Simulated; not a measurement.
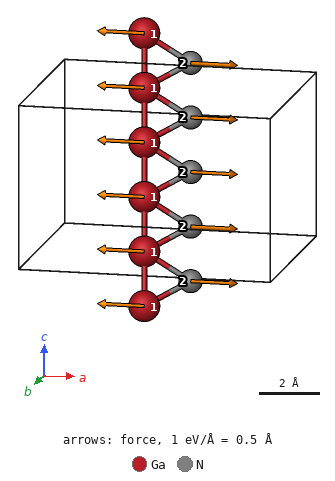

Starting geometry of a wire of composition GaN with the computed forces as orange arrows. A ball-and-stick model of the 3 repeat of the cell, with the vacuum cut short, seen from a free direction.

Case: strip chain of atoms.

The calculation used DFT PBE, scalar-relativistic, plane waves, PAW.

Input
```yaml
crystal:
  lattice:
    - [10.6, 0.0, 0.0]
    - [0.0, 9.3, 0.0]
    - [0.0, 0.0, 1.8789490877]
  atoms:
    - { symbol: Ga, position: [0.42474839, 0.5, 0.0], spin: 0.5 }
    - { symbol: "N", position: [0.57525161, 0.5, 0.5], spin: 0.5 }
basis:
  ecutwfc: 420
kpoints:
  mp_grid: { grid: [1, 1, 34] }
hamiltonian:
  xc: pbe
scf:
  occupations: { method: gaussian, width: 0.05 }
output:
  forces: true
  stress: true
  eigenvalues: true
  populations: true
  write_density: true
  write_potential: true
  elf: true
  volumetric_format: npy
magnetization:
  spin_polarized: true
relax:
  adjacent_minimum: "off"
  f_tol: 0.01
  max_steps: 45
  cell: { fix: [a, b, alpha, beta, gamma], stress_tol: 0.03 }
```

Run as
```bash
dft run input.yaml --threads 2 --pin off --max-ram 5120MiB --backend cpu --events-out ev --progress --plain --runs-dir out
```

Q: What follows when this structure is relaxed?

A: It isn't relaxed: the largest force vector, on N atoms, is 3.28 eV/Å. Measured relative to the changing cell, the final displacements run against the starting forces (cosine between the two patterns −1.00). Over 22 accepted moves (26 points after the start) the energy falls by 4.505 eV per cell of the calculation. Largest force component: 3.3 eV/Å at the start, 0.0013 eV/Å at the end. At 4 points the geometry stayed and the basis and grid were re-selected for the new cell (energy shift of 0.467 eV per cell of the calculation at most each time). The largest moves relative to the structure's centre, 0.57 Å, are those of Ga1 and N2. Largest moves by element: Ga 0.57 Å, N 0.57 Å. Along the periodic axis the drawn cell goes c 5.637 → 10.008 Å (+77.6 %). Among the contacts that change: N2–N2 1.879 → 3.336 Å, Ga1–Ga1 1.879 → 3.336 Å, Ga1–N2 1.851 → 1.729 Å. Near contacts open: Ga1–Ga1 (1.88 → 3.34 Å). Among the angles between lasting bonds that change: N2–Ga1–N2 61.0° → 149.5°, Ga1–N2–Ga1 61.0° → 149.5°. The program noted that the starting moments weren't kept. The run may lie on a higher electronic state than the lowest, so the end point isn't shown to be the ground-state structure.

Time and hardware: a run of the PBE cell relaxation behind this (2 atoms in its input) needed 14 min on 2 threads of Intel Xeon at 2.5 GHz (Skylake/Cascade Lake), with a peak memory of 0.62 GiB. The host was shared with other jobs. The program was a development build.
